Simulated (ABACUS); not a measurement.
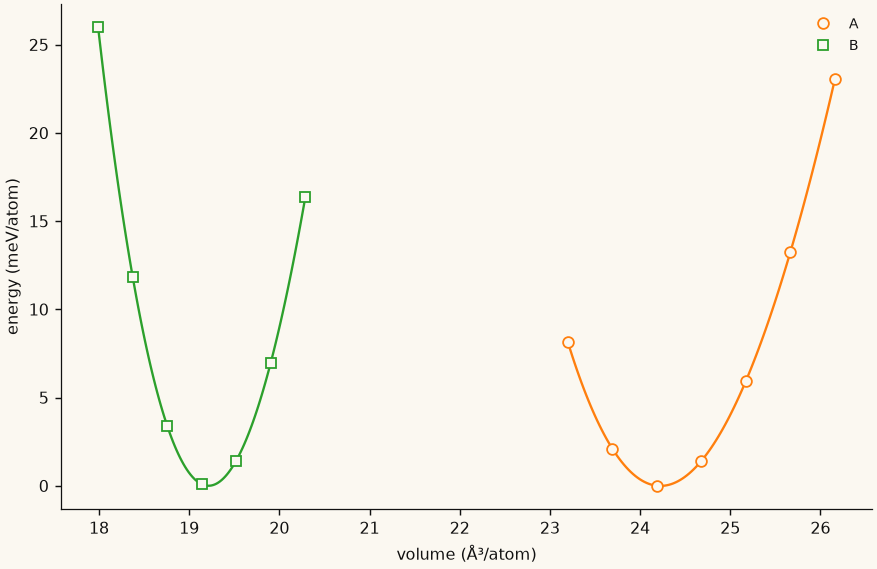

The figure compares two calculations of the energy against volume, each curve from its own zero. The first is for TiBr₂, space group P-3m1 (No. 164).

The cell holds 3 atoms.

How it was computed, with ABACUS 3.10.1: DFT in plane waves or numerical atomic orbitals with pseudopotentials, no spin polarisation; energies at scaled volumes of the given cell, shape and fractions fixed, counted from the fit's minimum, third-order Birch-Murnaghan fit. Level: PBE.

```json
{"setting": "k mesh", "value": "8×8×4"}
{"setting": "occupations", "value": "Fermi–Dirac"}
{"setting": "smearing width", "value": "0.05 eV"}
{"setting": "potentials", "value": "PseudoDojo NC SR 0.4.1 PBE standard"}
{"setting": "wave cutoff", "value": "1143 eV"}
{"setting": "density cutoff", "value": "4572 eV"}
{"setting": "program settings", "value": "basis pw"}
```

In the second, Br is replaced by S on all its sites, which gives TiS₂ in the same structure. The second calculation uses k mesh 9×9×5.

### Which of A and B is the second calculation, and what did the change do?

B. The equilibrium volume falls from 24.23 to 19.21 Å³/atom (−21 %) and the bulk modulus rises from 55.3 to 95.7 GPa (+73 %).

For both, limits of the calculation: the atomic fractions, and in a volume scan the shape, are frozen while scaling, which makes layered, chain and framework solids too stiff.

V0 and the bulk modulus come from third-order Birch–Murnaghan fits.

Cost: 16 timed runs behind this (PBE equation of state; inputs of 3 atoms) took 18 s to 2.7 min of wall time each (median 22 s), on 4 MPI ranks of Intel Xeon 6975P-C (Granite Rapids) or Intel Xeon Platinum 8375C (Ice Lake). Launch command: `OMP_NUM_THREADS=1 mpirun -np 4 abacus > log`. The hosts were shared with other jobs.
